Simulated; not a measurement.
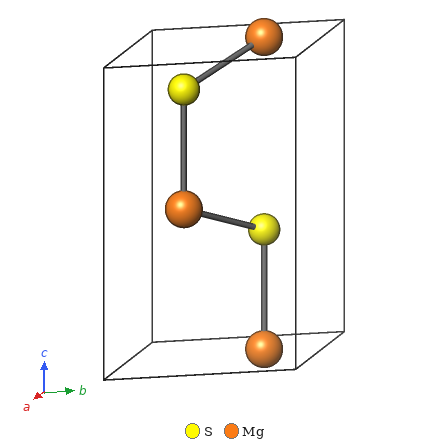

System: MgS, space group P6_3mc (No. 186). The picture shows the conventional cell.

Structure:
```
CELL_PARAMETERS angstrom
4.03462 0.00000 0.00000
-2.01731 3.49409 0.00000
0.00000 0.00000 6.43229
ATOMIC_POSITIONS crystal
S 0.66667 0.33333 0.87924
S 0.33333 0.66667 0.37924
Mg 0.33333 0.66667 0.99575
Mg 0.66667 0.33333 0.49575
```

Computed with an electronic-structure code: plane-wave DFT, no spin polarisation; energies at scaled volumes of the given cell, shape and fractions fixed, counted from the fit's minimum, third-order Birch-Murnaghan fit. Level: PBE.

k mesh 8×8×4; occupations Fermi–Dirac; smearing width 0.05 eV; potentials built-in PAW; wave cutoff 420 eV; density cutoff 1680 eV.

Predict the energy and pressure against volume. The volume takes the values 21.31, 21.76, 22.22, 22.67, 23.12, 23.58, 24.03 Å³/atom.

A third-order Birch–Murnaghan fit gives V0 = 23.10 Å³/atom, B0 = 55.3 GPa and B′ = 4.0. The energy is 27.28 meV/atom at volume 21.31 Å³/atom and 6.09 meV/atom at 24.03 Å³/atom; the lowest computed point is at volume 23.12 Å³/atom (0.01 meV/atom), in a single well. The pressure falls from 5.24 GPa at volume 21.31 Å³/atom to −2.02 GPa at 24.03 Å³/atom, and changes sign near 23.10 Å³/atom.

```csv
volume (Å³/atom),energy (meV/atom),pressure (GPa)
21.31,27.28,5.24
21.76,14.67,3.71
22.22,6.17,2.32
22.67,1.40,1.07
23.12,0.01,-0.06
23.58,1.66,-1.09
24.03,6.09,-2.02
```

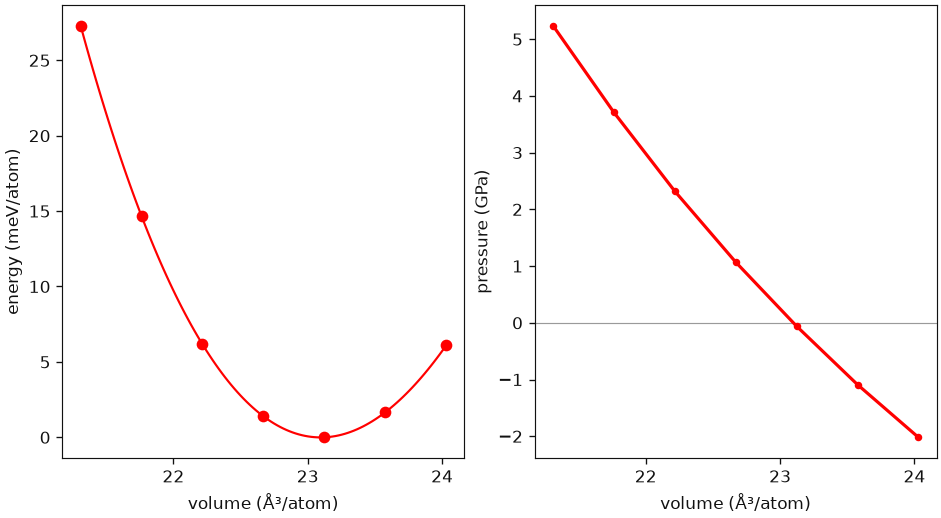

Keep in mind: the atomic fractions, and in a volume scan the shape, are frozen while scaling, which makes layered, chain and framework solids too stiff.

Timing: the PBE equation of state behind this (4 atoms in its input) needed 19 s of wall time on 2 threads of Arm Neoverse V1. The host was shared with other jobs. The program was a development build.
